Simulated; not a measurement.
## Single-point calculation, with input and output: ReSn$_{15}$O$_{32}$ (charge +1) (part 3 of 3)

The same run, continued: ReSn$_{15}$O$_{32}$ (defect cell, 48 atoms in the cell, total charge +1); DFT PBE, scalar-relativistic, plane waves, PAW, spin-polarised; cutoff 420 eV, 2×2×1 k-mesh, Gaussian smearing of 0.05 eV, collinear spins. The structure derives from a Materials Project entry.

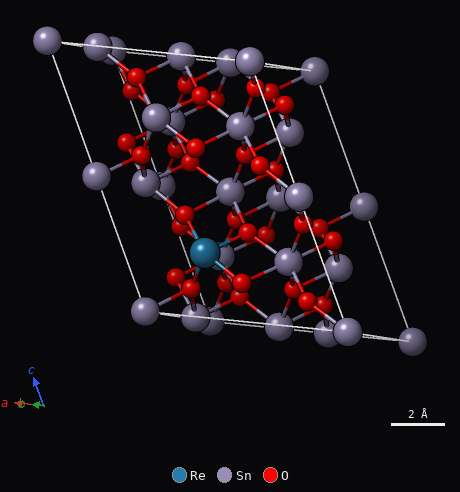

*The structure (ball-and-stick view of the cell of the calculation, seen at an oblique angle). An atom can appear more than once, as a periodic image.*

The program's output, continued
```
  k-point 1 ↑: bands = ["-73.4120", "-35.4288", "-35.4267", "-35.1914", "-13.4103", "-13.4063", "-13.3299", "-13.3272", "-13.2736", "-13.2687", "-13.2404", "-13.2130", "-13.1554", "-13.1268", "-13.1090", "-13.0657", "-13.0326", "-13.0003", "-12.9897", "-12.9674", "-12.8955", "-12.8928", "-12.8438", "-12.8186", "-12.7880", "-12.7536", "-12.7487", "-12.7194", "-12.7109", "-12.6812", "-12.6492", "-12.6354", "-12.6245", "-12.6161", "-12.5994", "-12.5964", "-12.5817", "-12.5668", "-12.5528", "-12.5258",
      "-12.5232", "-12.5181", "-12.5065", "-12.5044", "-12.4917", "-12.4846", "-12.4754", "-12.4697", "-12.4661", "-12.4604", "-12.4542", "-12.4488", "-12.4429", "-12.4298", "-12.4169", "-12.4123", "-12.4072", "-12.4012", "-12.3983", "-12.3967", "-12.3682", "-12.3576", "-12.3495", "-12.3390", "-12.3213", "-12.3055", "-12.2969", "-12.2873", "-12.2823", "-12.2692", "-12.2633", "-12.2569", "-12.2542", "-12.2531", "-12.2433", "-12.2390", "-12.2315", "-12.2251", "-12.2098", "-11.0853",
      "-10.9554", "-10.5805", "-10.4379", "-10.3409", "-10.0997", "-10.0314", "-10.0048", "-9.9761", "-9.9098", "-9.8026", "-9.6256", "-9.5793", "-9.5478", "-9.2951", "-9.2605", "-9.2141", "-9.1454", "-9.0750", "-9.0092", "-8.9291", "-8.8657", "-8.7295", "-8.6401", "-8.3606", "-8.3251", "-7.9155", "-7.8249", "-7.7704", "-7.7647", "-7.7252", "-7.6618", "-0.5090", "-0.4331", "0.0374", "0.1231", "0.3070", "0.3746", "0.5792", "0.7920", "0.8689",
      "1.0931", "1.2052", "1.3070", "1.5125", "1.7422", "2.0230", "2.1236", "2.3425", "2.5174", "2.6439", "2.7233", "2.8919", "2.9250", "3.0443", "3.1396", "3.1472", "3.1808", "3.2381", "3.2816", "3.3379", "3.4221", "3.4807", "3.5679", "3.6200", "3.7323", "3.7733", "3.9218", "3.9509", "4.2089", "4.3634", "4.4854", "4.5495", "4.5970", "4.7526", "4.8225", "4.8895", "4.9353", "4.9670", "4.9890", "5.0839",
      "5.1469", "5.2267", "5.2564", "5.3004", "5.3273", "5.3894", "5.4133", "5.4318", "5.4819", "5.5286", "5.5500", "5.6453", "5.7037", "5.7150", "5.8144", "5.8913", "5.9110", "5.9464", "6.0309", "6.0460", "6.1222", "6.1875", "6.2141", "6.2556", "6.2982", "6.3533", "6.3846", "6.4181", "6.4395", "6.4549", "6.5028", "6.5317", "6.5781", "6.6008", "6.6201", "6.6525", "6.6916", "6.7055", "6.7196", "6.7363",
      "6.7959", "6.8203", "6.8379", "6.9133", "6.9470", "7.0307", "7.0724", "8.6608", "8.7414", "9.2227", "10.3213", "10.5253", "11.2365", "11.6683", "11.9296", "12.0865", "12.3069", "12.3924", "12.7357", "12.9191", "13.0919", "13.1677", "13.2467", "13.3579", "13.4426", "13.6701", "13.8493", "14.7541", "14.8261", "15.0899", "15.2599", "15.3595", "15.4555", "15.5397", "15.6911", "15.7163", "15.7806", "15.8112", "15.8389", "15.9089",
      "16.0272", "16.0752", "16.1297", "16.1643", "16.2614", "16.3069", "16.4657", "17.1590", "17.3873", "17.4007", "17.5282", "17.6460", "17.6674", "17.8223", "17.8840", "17.9701", "17.9958", "18.0183"]
  k-point 2 ↑: bands = ["-73.4120", "-35.4288", "-35.4267", "-35.1914", "-13.4101", "-13.4067", "-13.3301", "-13.3267", "-13.2737", "-13.2686", "-13.2404", "-13.2129", "-13.1554", "-13.1267", "-13.1090", "-13.0657", "-13.0327", "-13.0006", "-12.9897", "-12.9674", "-12.8960", "-12.8930", "-12.8437", "-12.8190", "-12.7878", "-12.7533", "-12.7486", "-12.7192", "-12.7109", "-12.6810", "-12.6488", "-12.6356", "-12.6247", "-12.6162", "-12.5994", "-12.5967", "-12.5816", "-12.5665", "-12.5527", "-12.5257",
      "-12.5231", "-12.5179", "-12.5060", "-12.5057", "-12.4912", "-12.4848", "-12.4752", "-12.4699", "-12.4661", "-12.4604", "-12.4540", "-12.4489", "-12.4429", "-12.4298", "-12.4170", "-12.4123", "-12.4072", "-12.4011", "-12.3983", "-12.3967", "-12.3682", "-12.3575", "-12.3495", "-12.3391", "-12.3214", "-12.3056", "-12.2970", "-12.2871", "-12.2825", "-12.2691", "-12.2632", "-12.2568", "-12.2543", "-12.2531", "-12.2433", "-12.2392", "-12.2313", "-12.2251", "-12.2098", "-11.0853",
      "-10.9551", "-10.5803", "-10.4383", "-10.3415", "-10.0988", "-10.0314", "-10.0059", "-9.9765", "-9.9097", "-9.8019", "-9.6252", "-9.5797", "-9.5476", "-9.2948", "-9.2600", "-9.2140", "-9.1462", "-9.0739", "-9.0103", "-8.9290", "-8.8653", "-8.7298", "-8.6403", "-8.3605", "-8.3248", "-7.9157", "-7.8246", "-7.7706", "-7.7651", "-7.7249", "-7.6618", "-0.5089", "-0.4329", "0.0381", "0.1225", "0.3073", "0.3736", "0.5791", "0.7918", "0.8693",
      "1.0933", "1.2040", "1.3067", "1.5135", "1.7431", "2.0223", "2.1225", "2.3436", "2.5182", "2.6441", "2.7229", "2.8923", "2.9243", "3.0426", "3.1406", "3.1460", "3.1809", "3.2391", "3.2821", "3.3382", "3.4233", "3.4810", "3.5676", "3.6191", "3.7322", "3.7725", "3.9211", "3.9492", "4.2091", "4.3654", "4.4846", "4.5493", "4.5968", "4.7533", "4.8235", "4.8905", "4.9358", "4.9669", "4.9890", "5.0835",
      "5.1481", "5.2263", "5.2573", "5.3002", "5.3287", "5.3898", "5.4140", "5.4307", "5.4818", "5.5283", "5.5500", "5.6454", "5.7034", "5.7144", "5.8150", "5.8918", "5.9092", "5.9482", "6.0296", "6.0454", "6.1223", "6.1862", "6.2130", "6.2563", "6.2988", "6.3526", "6.3847", "6.4186", "6.4395", "6.4550", "6.5028", "6.5318", "6.5780", "6.6018", "6.6196", "6.6520", "6.6916", "6.7050", "6.7195", "6.7359",
      "6.7956", "6.8207", "6.8381", "6.9132", "6.9468", "7.0310", "7.0722", "8.6603", "8.7419", "9.2226", "10.3212", "10.5246", "11.2367", "11.6686", "11.9311", "12.0860", "12.3062", "12.3931", "12.7344", "12.9198", "13.0927", "13.1683", "13.2453", "13.3591", "13.4421", "13.6694", "13.8481", "14.7538", "14.8258", "15.0905", "15.2596", "15.3629", "15.4532", "15.5433", "15.6913", "15.7135", "15.7807", "15.8106", "15.8361", "15.9096",
      "16.0286", "16.0762", "16.1284", "16.1644", "16.2616", "16.3077", "16.4670", "17.1579", "17.3889", "17.4037", "17.5262", "17.6429", "17.6673", "17.8213", "17.8838", "17.9684", "17.9936", "18.0193"]
  k-point 3 ↓: bands = ["-72.7042", "-34.6439", "-34.6410", "-34.0222", "-13.4718", "-13.4117", "-13.3453", "-13.3027", "-13.2858", "-13.2288", "-13.2147", "-13.1403", "-13.1254", "-13.0985", "-13.0778", "-13.0660", "-13.0079", "-12.9833", "-12.9507", "-12.9458", "-12.9191", "-12.8799", "-12.8719", "-12.8212", "-12.7861", "-12.7378", "-12.7217", "-12.6994", "-12.6983", "-12.6814", "-12.6513", "-12.6347", "-12.6308", "-12.6269", "-12.6119", "-12.6059", "-12.5911", "-12.5689", "-12.5608", "-12.5413",
      "-12.5328", "-12.5288", "-12.5175", "-12.5129", "-12.5029", "-12.4969", "-12.4819", "-12.4631", "-12.4586", "-12.4571", "-12.4534", "-12.4477", "-12.4399", "-12.4381", "-12.4202", "-12.4145", "-12.4114", "-12.4053", "-12.3955", "-12.3939", "-12.3573", "-12.3519", "-12.3408", "-12.3200", "-12.3193", "-12.3059", "-12.3018", "-12.2950", "-12.2799", "-12.2682", "-12.2633", "-12.2555", "-12.2466", "-12.2431", "-12.2359", "-12.2295", "-12.2239", "-12.2210", "-12.2092", "-10.7793",
      "-10.6476", "-10.6319", "-10.5251", "-10.5061", "-10.4374", "-10.2097", "-9.9810", "-9.7104", "-9.6833", "-9.6317", "-9.6293", "-9.5256", "-9.4786", "-9.3922", "-9.3564", "-9.2133", "-9.2004", "-9.1649", "-9.0587", "-8.8341", "-8.8273", "-8.5848", "-8.4515", "-8.4095", "-8.1994", "-8.1603", "-8.0820", "-7.8327", "-7.7774", "-7.4847", "-7.4340", "-0.4668", "-0.2940", "-0.2154", "0.0130", "0.0842", "0.2676", "0.4475", "0.7947", "1.1919",
      "1.4257", "1.4625", "1.6497", "1.7067", "1.9619", "1.9960", "2.0421", "2.3152", "2.3512", "2.3988", "2.4901", "2.6171", "2.6770", "2.9237", "3.0180", "3.4068", "3.4205", "3.5224", "3.5778", "3.7314", "3.7828", "3.8044", "3.8496", "4.0547", "4.0631", "4.1387", "4.1821", "4.3023", "4.3467", "4.3856", "4.3950", "4.4129", "4.4388", "4.5221", "4.5483", "4.6028", "4.7513", "4.8654", "4.8781", "4.8966",
      "5.0545", "5.0989", "5.3052", "5.3881", "5.4643", "5.4711", "5.5241", "5.5269", "5.6423", "5.7212", "5.7648", "5.7884", "5.8105", "5.8531", "5.9192", "5.9201", "5.9929", "6.0163", "6.0471", "6.0757", "6.1057", "6.2090", "6.2092", "6.2313", "6.2435", "6.2448", "6.2729", "6.3202", "6.3473", "6.3769", "6.4085", "6.4226", "6.4638", "6.5183", "6.5483", "6.5784", "6.6027", "6.6713", "6.6731", "6.7454",
      "6.7579", "6.8338", "6.9380", "6.9798", "7.0016", "7.0678", "7.0769", "9.7274", "9.8417", "9.8710", "11.0822", "11.2186", "11.3479", "11.5873", "11.6449", "11.7113", "11.8546", "12.1884", "12.9486", "12.9680", "13.0726", "13.1264", "13.2844", "13.4092", "13.7452", "14.2002", "14.4000", "14.8549", "14.8850", "14.9593", "14.9913", "15.1071", "15.1711", "15.5305", "15.7519", "15.8558", "15.8621", "15.9262", "16.0187", "16.1642",
      "16.2277", "16.2658", "16.3595", "16.5842", "16.5851", "16.6616", "16.7937", "16.8848", "16.9372", "17.1298", "17.1637", "17.2488", "17.2788", "17.4934", "17.5245", "17.7690", "17.7963", "17.9478"]
--- Löwdin populations: 48 sites ---
  site symbol       q [e]    m [muB]
     0     Re     13.2316     1.4288
     1     Sn     12.2281     0.0037
     2     Sn     12.2356     0.0139
     3     Sn     12.2348     0.0130
     4     Sn     12.2296     0.0025
     5     Sn     12.2270     0.0033
     6     Sn     12.2349     0.0130
     7     Sn     12.2358     0.0139
     8     Sn     12.2484     0.0223
     9     Sn     12.2276     0.0026
    10     Sn     12.2469     0.0197
    11     Sn     12.2466     0.0196
    12     Sn     12.2482     0.0222
    13     Sn     12.2275     0.0026
    14     Sn     12.2268     0.0023
    15     Sn     12.2269     0.0023
    16      O      6.8037     0.0039
    17      O      6.6964     0.0134
    18      O      6.8038     0.0014
    19      O      6.8029     0.0038
    20      O      6.8029     0.0046
    21      O      6.8040     0.0004
    22      O      6.7027     0.0166
    23      O      6.8043     0.0032
    24      O      6.7311     0.0961
    25      O      6.8036     0.0054
    26      O      6.8022     0.0038
    27      O      6.7965     0.0059
    28      O      6.8048     0.0041
    29      O      6.8024     0.0016
    30      O      6.8028     0.0061
    31      O      6.7984     0.0085
    32      O      6.6964     0.0135
    33      O      6.8036     0.0039
    34      O      6.7025     0.0165
    35      O      6.8043     0.0032
    36      O      6.8041     0.0004
    37      O      6.8030     0.0046
    38      O      6.8038     0.0014
    39      O      6.8029     0.0038
    40      O      6.7309     0.0960
    41      O      6.8037     0.0054
    42      O      6.7984     0.0084
    43      O      6.8028     0.0061
    44      O      6.8049     0.0040
    45      O      6.8024     0.0016
    46      O      6.7965     0.0059
    47      O      6.8022     0.0038
  spilling = 0.005094 (of n_electrons = 416.000000)
--- Bader charges: 48 sites ---
  site symbol  charge [e]  shift [e]    m [muB]
     0     Re      2.4954     0.0004     1.3641
     1     Sn      2.4976     0.0154     0.0029
     2     Sn      2.4862     0.0150     0.0134
     3     Sn      2.4874     0.0150     0.0126
     4     Sn      2.4957     0.0153     0.0018
     5     Sn      2.4988     0.0153     0.0026
     6     Sn      2.4873     0.0150     0.0126
     7     Sn      2.4860     0.0150     0.0134
     8     Sn      2.4796     0.0144     0.0146
     9     Sn      2.4985     0.0156     0.0023
    10     Sn      2.4831     0.0149     0.0130
    11     Sn      2.4835     0.0149     0.0130
    12     Sn      2.4799     0.0144     0.0145
    13     Sn      2.4986     0.0156     0.0023
    14     Sn      2.4976     0.0152     0.0020
    15     Sn      2.4975     0.0152     0.0020
    16      O     -1.2344     0.0079     0.0043
    17      O     -1.1222     0.0035     0.0308
    18      O     -1.2349     0.0078     0.0018
    19      O     -1.2330     0.0078     0.0041
    20      O     -1.2331     0.0077     0.0050
    21      O     -1.2349     0.0077     0.0009
    22      O     -1.1268     0.0035     0.0339
    23      O     -1.2346     0.0078     0.0036
    24      O     -1.1494     0.0049     0.1127
    25      O     -1.2337     0.0078     0.0061
    26      O     -1.2328     0.0079     0.0041
    27      O     -1.2270     0.0077     0.0066
    28      O     -1.2352     0.0075     0.0048
    29      O     -1.2333     0.0079     0.0020
    30      O     -1.2326     0.0078     0.0070
    31      O     -1.2285     0.0077     0.0097
    32      O     -1.1222     0.0035     0.0311
    33      O     -1.2344     0.0079     0.0043
    34      O     -1.1265     0.0035     0.0338
    35      O     -1.2347     0.0078     0.0037
    36      O     -1.2350     0.0077     0.0009
    37      O     -1.2332     0.0077     0.0049
    38      O     -1.2350     0.0078     0.0017
    39      O     -1.2330     0.0078     0.0041
    40      O     -1.1491     0.0048     0.1126
    41      O     -1.2338     0.0078     0.0061
    42      O     -1.2286     0.0077     0.0097
    43      O     -1.2326     0.0078     0.0070
    44      O     -1.2351     0.0075     0.0047
    45      O     -1.2333     0.0079     0.0020
    46      O     -1.2271     0.0077     0.0066
    47      O     -1.2328     0.0079     0.0041
  estimated error of the sums over rays = 5.9e-4 e
```

Summary

```csv
quantity,value
outcome,converged
electrons treated,416
free energy,−119392.3765 eV
Fermi energy,8.789 eV
gap on the k-point mesh,0.07 eV
net moment of the cell,1.96 μB
integrated absolute moment,2.07 μB
largest force (length of the vector),1.176 eV/Å
hardware,"4 threads of Arm Neoverse V1, 24 GiB of memory available, shared host"
wall time,3.2 min (CPU time 13 min)
peak memory,3.5 GiB
```

The cell is charged and computed with a neutralising background, so its energy and pressure depend on the cell and aren't those of a real crystal. So coarse a mesh can miss the band edges, so the true gap of this method can be much smaller, or zero. Spin–orbit coupling is left out, which matters for Re. The k-point mesh is coarse for a cell of this size, so the results may not be converged.
